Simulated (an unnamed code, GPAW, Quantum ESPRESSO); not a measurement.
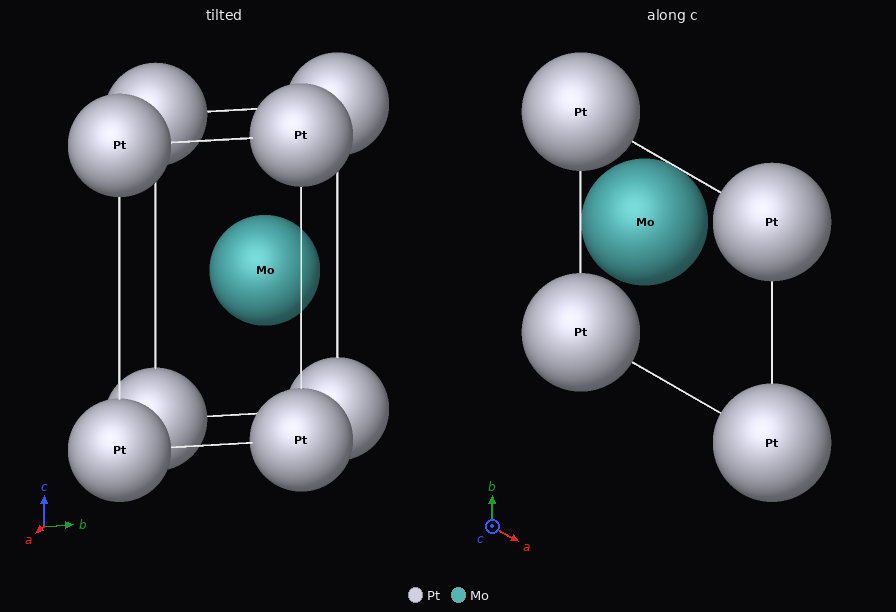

MoPt, space group P-6m2 (No. 187), a = 2.821 Å, b = 2.821 Å, c = 4.527 Å, α = 90.00°, β = 90.00°, γ = 120.00° (15.61 Å³/atom). View slightly off an axis and along the c axis, drawn as a spheres-only model. The frame is the conventional unit cell; atoms at its boundary are shown with their periodic copies. The cell is a structure listed in the Materials Project. It needn't be the stable form of this composition.

The cell was scaled uniformly, at fixed shape and fractional positions, in four programs or potential sets. Alike in all runs: functional PBE; k mesh 11 × 11 × 6 on the run's cell of 2 atoms; occupations fermi-dirac, width 0.05 eV; no spin polarisation; no spin-orbit coupling.

Energies from Quantum ESPRESSO (SSSP 1.3 efficiency):

```tsv
volume (Å³/atom)	E − E(lowest point) (meV/atom)
14.669	38.07
14.981	13.21
15.293	0.98
15.605	0.00
15.917	9.01
16.230	26.90
16.542	52.69
```

> Fit a third-order Birch-Murnaghan equation of state to these points.

V0 = 15.48 Å³/atom, B0 = 267 GPa and B0′ = 4.8. V0 lies 0.8 % below the volume of the cell as given.

The same fit in all programs:

| program | V0 (Å³/atom) | B0 (GPa) | B0′ |
| --- | --- | --- | --- |
| Quantum ESPRESSO (SSSP 1.3 efficiency) | 15.48 | 267 | 4.8 |
| unnamed-code LAPW (all-electron) | ? | ? | ? |
| unnamed code (unnamed-code PAW soft_1) | 15.49 | 266 | 4.8 |
| GPAW (PAW data 1.2.1) | 15.47 | 263 | 4.8 |

> What does unnamed-code LAPW (all-electron) give?

V0 = 15.49 Å³/atom, B0 = 266 GPa and B0′ = 4.8. The other rows span 15.47 to 15.49 Å³/atom and 263 to 267 GPa.

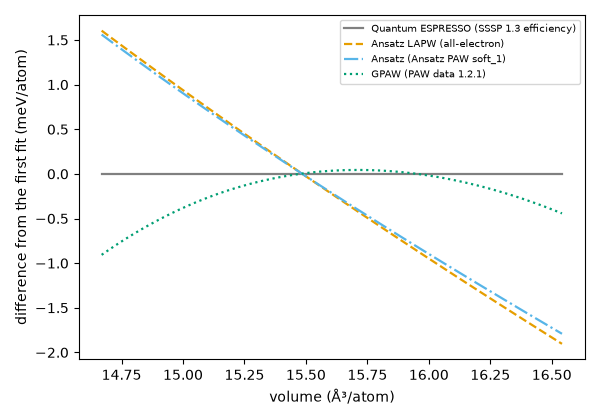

Each fitted curve, counted from its own minimum, less that of Quantum ESPRESSO (SSSP 1.3 efficiency). With one functional throughout, the spread comes from potentials, basis sets and numerical settings; B0′ is uncertain by a few tenths over so narrow a range.

Caveat: the cell was scaled at fixed shape and fractional positions, which overstates the stiffness of a crystal with free parameters, most of all of layers and chains.

Wall time of the runs with 2 atoms in the input: PBE equation of state in the unnamed code (2 runs), 18 s to 6.5 min each. They ran on one thread of various Arm Neoverse and Intel Xeon processors. The times give a sense of scale. The hosts were shared, and the unnamed code was a development build. The version of Quantum ESPRESSO was 7.5.
